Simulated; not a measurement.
**ZnO: density, localisation and related maps**

```
CELL_PARAMETERS angstrom
5.60950 -5.60950 0.00000
5.60950 5.60950 0.00000
0.00000 0.00000 3.27933
ATOMIC_POSITIONS crystal
Zn 0.00000 0.18305 0.50000
Zn 0.50000 0.68305 0.50000
Zn 0.50000 0.31695 0.50000
Zn 0.00000 0.81695 0.50000
Zn 0.68305 0.00000 0.94288
Zn 0.18305 0.50000 0.94288
Zn 0.31695 0.00000 0.05712
Zn 0.81695 0.50000 0.05712
O 0.80975 0.00001 0.45179
O 0.30975 0.50001 0.45179
O 0.19028 0.00001 0.54821
O 0.69028 0.50001 0.54821
O 0.49999 0.19025 0.00000
O 0.99999 0.69025 0.00000
O 0.99999 0.30973 0.00000
O 0.49999 0.80973 0.00000
```

Space group C2/m (the run itself found P1); a cell that goes back to a database of computed crystals (as listed there, or changed since), not necessarily the ambient phase; not relaxed (largest force 0.8 eV/Å); PAW files of the earlier set (soft_1).

The calculation used DFT PBE, scalar-relativistic, plane waves, PAW.

In a PAW calculation such maps are meaningful between the atoms, not at the nuclei.

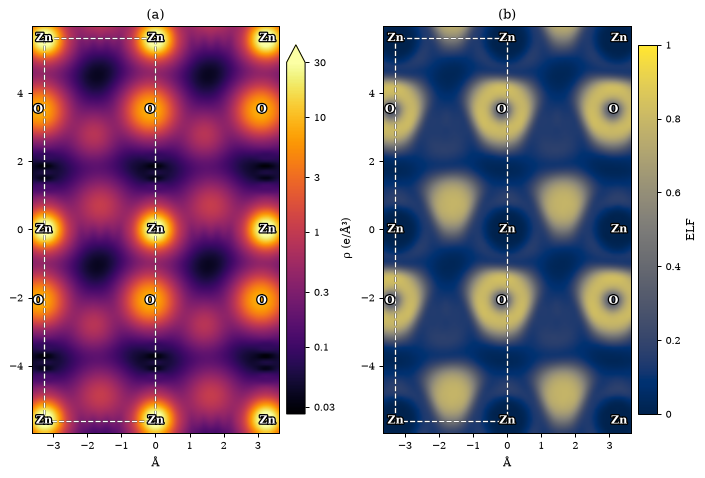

Figure 1. (a) valence pseudo-density; (b) electron localisation function on the (110) plane of the conventional cell.

What does the map show?

Answer. The plane passes through Zn and O nuclei.
Atoms just off the plane (Zn, 0.8 Å away and O, 0.7 Å away) can leave unmarked features too.
Zn–O (2.10 Å): ρ is about 0.45 e/Å³ halfway; the ELF peaks at about 0.85 in the valence shell of O, 0.6 Å from its nucleus, and is about 0.20 at the midpoint; no localised pair shows between them.
Between the atoms the lowest density in this plane is 0.03 e/Å³.

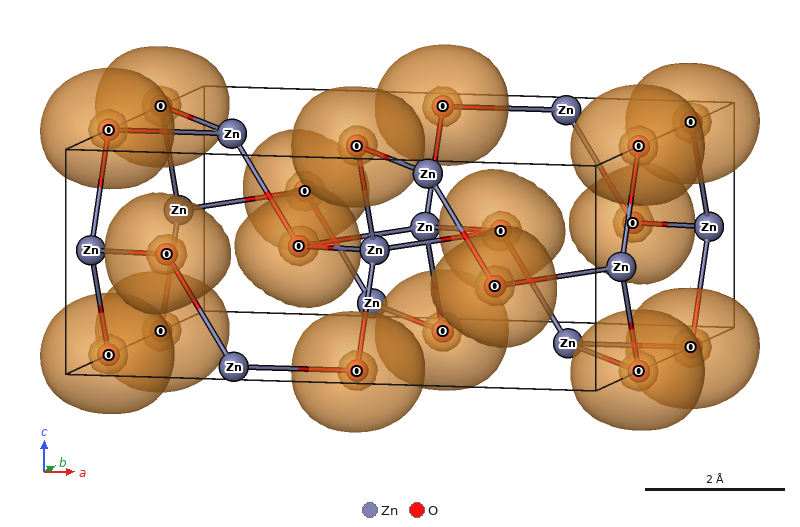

Figure 2. Isosurface of the electron localisation function at 0.6 (orange), seen slightly off an axis. Core shells and regions of very low density are left out. Sticks mark near contacts.

Where are the electrons localised?

Answer. At this value the surface marks out eight regions wrapped around O (the valence shell of each), counted in one cell of 16 atoms. Any copies at cell faces, edges or corners count once.


Zn–O (1.90 Å): the ELF peaks at about 0.80 in the valence shell of O, 0.6 Å from its nucleus, and is about 0.25 at the midpoint; no localised pair shows between them. Zn–O (1.95 Å): the ELF peaks at about 0.85 in the valence shell of O, 0.6 Å from its nucleus, and is about 0.25 at the midpoint; no localised pair shows between them.

Does the calculation make it a metal, or give it a gap?

Answer. It is gapped, with a Kohn–Sham gap of 0.82 eV at the computed k-points (the band edges may lie off the mesh, which would make the gap smaller).

Cost: the PBE single point behind this (8 atoms in its input) needed 85 s on 4 threads of Arm Neoverse N1, with a peak memory of 0.89 GiB. Command: `dft run input.yaml --threads 4 --pin off --max-ram 8192MiB --backend cpu --events-out ev --progress --plain --runs-dir out`. The host was shared, so the time is rough. The program was a development build.
